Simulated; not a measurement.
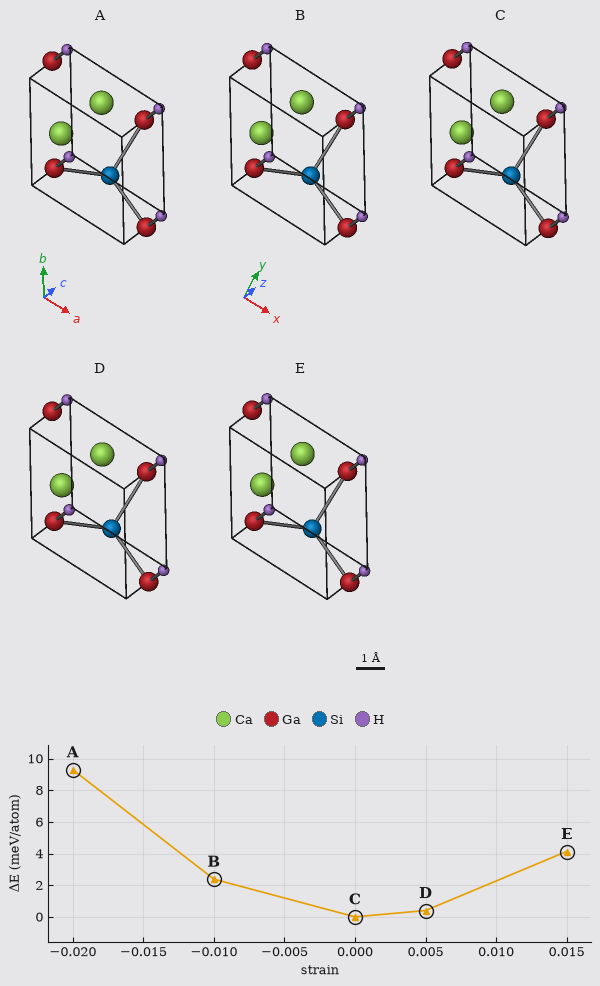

Energy scan for a crystal of CaGaSiH (P3m1), in which the cell is strained equally along x and y, with the atoms kept at their fractional coordinates. x, y and z are the Cartesian axes of the input. The lettered frames are marked on the plot. A ball-and-stick model of the cell of the calculation, seen along the c axis, with a slight tilt.

Theory: DFT PBE, scalar-relativistic, plane waves, PAW. (plane-wave cutoff 420 eV; k-point mesh 9 × 9 × 8; occupations gaussian; smearing width 0.03 eV; no spin polarisation). Energies (free energies at the smearing named) are counted from the cell as listed in its source, which wasn't relaxed.

Question: Read off the main features of the energy profile.

Answer: The lowest computed point lies at the strain 0.00 (0.0 meV/atom). The curvature at zero strain, (1/V) d²E/dε², is about 390 GPa; it is C₁₁ + C₂₂ + 2C₁₂ with clamped ions. The distortion keeps the space group P3m1. At the strain −0.02 the cell of the drawing goes a 4.091 → 4.009 Å, b 4.091 → 4.009 Å.

Run times: 5 of the runs behind this (PBE single point; inputs of 4 atoms) took 9.4 to 11 s of wall time each (median 9.6 s), on one thread (processor not recorded). The program was a development build.
